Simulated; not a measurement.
Read the following structure.

```yaml
crystal:
  lattice:
    - [4.02086, 0.00000, 0.00000]
    - [0.00000, 4.02086, 0.00000]
    - [0.00000, 0.00000, 4.02086]
  atoms:
    - { symbol: Al, position: [0.00000, 0.00000, 0.00000] }
    - { symbol: N, position: [0.50000, 0.00000, 0.00000] }
    - { symbol: Al, position: [0.00000, 0.50000, 0.50000] }
    - { symbol: N, position: [0.50000, 0.50000, 0.50000] }
    - { symbol: Al, position: [0.50000, 0.00000, 0.50000] }
    - { symbol: N, position: [0.00000, 0.00000, 0.50000] }
    - { symbol: Al, position: [0.50000, 0.50000, 0.00000] }
    - { symbol: N, position: [0.00000, 0.50000, 0.00000] }
```

**What does this file describe?**

The material is AlN. The space group is Fm-3m (No. 225); the lattice is face-centred cubic. Prototype: rock salt (NaCl type). The cell comprises 4 formula units: 4 Al, 4 N. The polyhedra are AlN6 octahedra; they share corners and edges. The neighbours of Al are six N in an octahedral arrangement at 2.01 Å. The neighbours of N are six Al in an octahedral arrangement at 2.01 Å. The bonds build a three-dimensional framework.

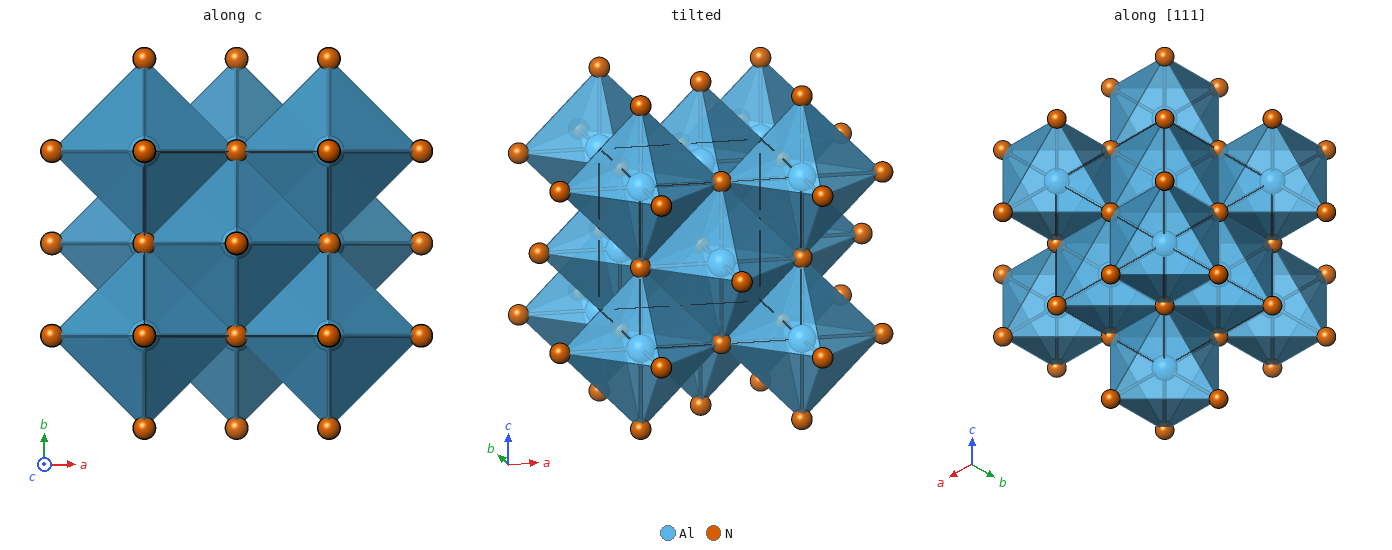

Shown here is a polyhedral view of the crystal, taken along the c axis, slightly off an axis and along [111]. The edges of the conventional unit cell are marked. A few atoms beyond the faces are included. Colours: aluminium blue, nitrogen orange.

The model was built from a structure as deposited in the Crystallography Open Database. The cell was then strained or its atoms displaced on purpose. An electronic-structure calculation with the program was run on it.

At this level of theory the cell isn't at rest (compressed, at 10 GPa), so its distances can differ from those at equilibrium, the more so the softer the solid.

The run behind this (2 atoms in its input) took 5.1 s of wall time on one thread (processor not recorded). The program was a development build.
